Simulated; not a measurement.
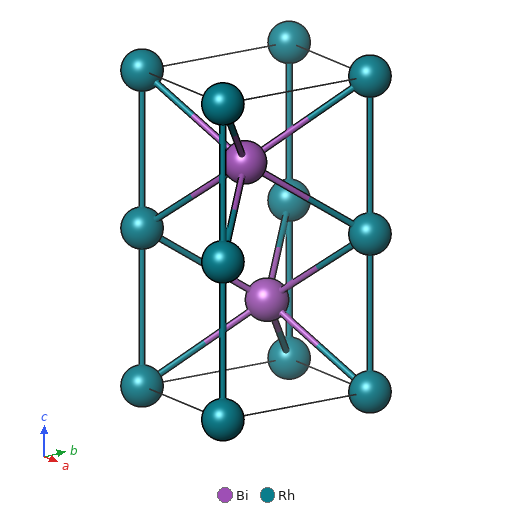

System: BiRh, space group P6_3/mmc (No. 194). The picture shows the conventional cell.

The cell holds 4 atoms.

Calculation: volume and cell lengths of one structure relaxed by several density functionals; plane waves with PAW datasets, Γ-centred k mesh. All runs: no spin polarisation.

- occupations: Gaussian
- smearing width: 0.1 eV

The space group named is that of the starting cell.

What does the calculation give for the volume by functional? The cases: PBE; PBE+D3(BJ); PBEsol.

PBEsol gives 20.624 Å³/atom, PBE+D3(BJ) 20.802 Å³/atom and PBE 21.597 Å³/atom.

| functional | volume (Å³/atom) |
| --- | --- |
| PBE | 21.597 |
| PBE+D3(BJ) | 20.802 |
| PBEsol | 20.624 |

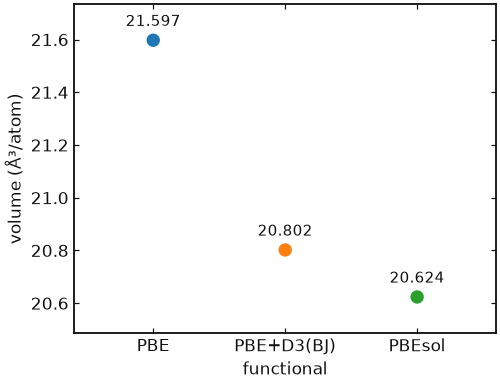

Wall-clock times with 4 atoms in the input, where recorded: PBE cell relaxation, 98 s; PBE+D3(BJ) cell relaxation, 1.8 min; PBEsol cell relaxation, 1.8 min. They ran on one thread (processor not recorded). This isn't a like-for-like benchmark. The program was a development build.
